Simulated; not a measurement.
```yaml
crystal:
  lattice:
    - [7.09817, 0.00000, 0.00000]
    - [-3.54909, 6.14720, 0.00000]
    - [0.00000, 0.00000, 10.19765]
  atoms:
    - { symbol: Rb, position: [0.66667, 0.33333, 0.56079] }
    - { symbol: Rb, position: [0.33333, 0.66667, 0.06079] }
    - { symbol: Rb, position: [0.66667, 0.33333, 0.93921] }
    - { symbol: Rb, position: [0.33333, 0.66667, 0.43921] }
    - { symbol: Si, position: [0.75529, 0.13950, 0.25000] }
    - { symbol: Si, position: [0.61579, 0.75529, 0.75000] }
    - { symbol: Si, position: [0.13950, 0.38421, 0.75000] }
    - { symbol: Si, position: [0.86050, 0.61579, 0.25000] }
    - { symbol: Si, position: [0.38421, 0.24471, 0.25000] }
    - { symbol: Si, position: [0.24471, 0.86050, 0.75000] }
    - { symbol: Sn, position: [0.00000, 0.00000, 0.50000] }
    - { symbol: Sn, position: [0.00000, 0.00000, 0.00000] }
    - { symbol: O, position: [0.22172, 0.96443, 0.88600] }
    - { symbol: O, position: [0.25729, 0.22172, 0.38600] }
    - { symbol: O, position: [0.96443, 0.74271, 0.38600] }
    - { symbol: O, position: [0.03557, 0.25729, 0.88600] }
    - { symbol: O, position: [0.74271, 0.77828, 0.88600] }
    - { symbol: O, position: [0.77828, 0.03557, 0.38600] }
    - { symbol: O, position: [0.77828, 0.03557, 0.11401] }
    - { symbol: O, position: [0.74271, 0.77828, 0.61400] }
    - { symbol: O, position: [0.03557, 0.25729, 0.61400] }
    - { symbol: O, position: [0.96443, 0.74271, 0.11401] }
    - { symbol: O, position: [0.25729, 0.22172, 0.11401] }
    - { symbol: O, position: [0.22172, 0.96443, 0.61400] }
    - { symbol: O, position: [0.08865, 0.59103, 0.75000] }
    - { symbol: O, position: [0.49762, 0.08865, 0.25000] }
    - { symbol: O, position: [0.59103, 0.50238, 0.25000] }
    - { symbol: O, position: [0.40897, 0.49762, 0.75000] }
    - { symbol: O, position: [0.50238, 0.91135, 0.75000] }
    - { symbol: O, position: [0.91135, 0.40897, 0.25000] }
```

Space group P6₃/m; a structure from a database of computed crystals, not necessarily the ambient phase.

The calculation used DFT, PBE, plane-wave PAW, default files, scalar-relativistic.

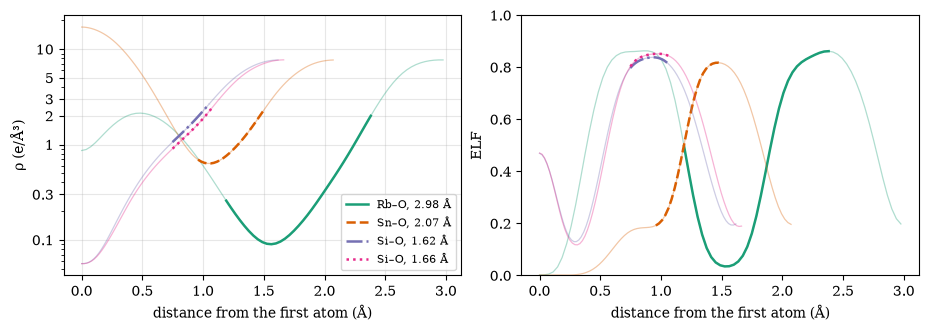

Rb$_{2}$Si$_{3}$SnO$_{9}$. Valence pseudo-density and ELF along straight lines between neighbouring atoms. Thin, pale parts lie inside the atomic spheres.

The density is the valence pseudo-density of a PAW calculation; it isn't the true density close to the nuclei.

Compare the contacts.

Rb–O (2.98 Å): the density is about 0.09 e/Å³ at the midpoint; the ELF is about 0.05 at the midpoint (an ionic contact with no shared pair).
Sn–O (2.07 Å): the density is about 0.63 e/Å³ at the midpoint; the ELF peaks at about 0.80 in the valence shell of O, 0.6 Å from its nucleus, and is about 0.25 at the midpoint: no localised pair shows between them.
Si–O (1.62 Å): the density is about 1.3 e/Å³ at the midpoint; the ELF peaks at about 0.85 between the atoms; a polar covalent bond.
Si–O (1.66 Å): the density is about 1.1 e/Å³ at the midpoint; the ELF peaks at about 0.85 between the atoms.

The run behind this (30 atoms in its input) needed 47 s of wall time on one thread of Arm Neoverse V2. Launch command: `dft run input.yaml --threads 1 --pin off --max-ram 2560MiB --backend cpu --events-out ev --progress --plain --runs-dir out`. The host was shared, and the program was a development build.
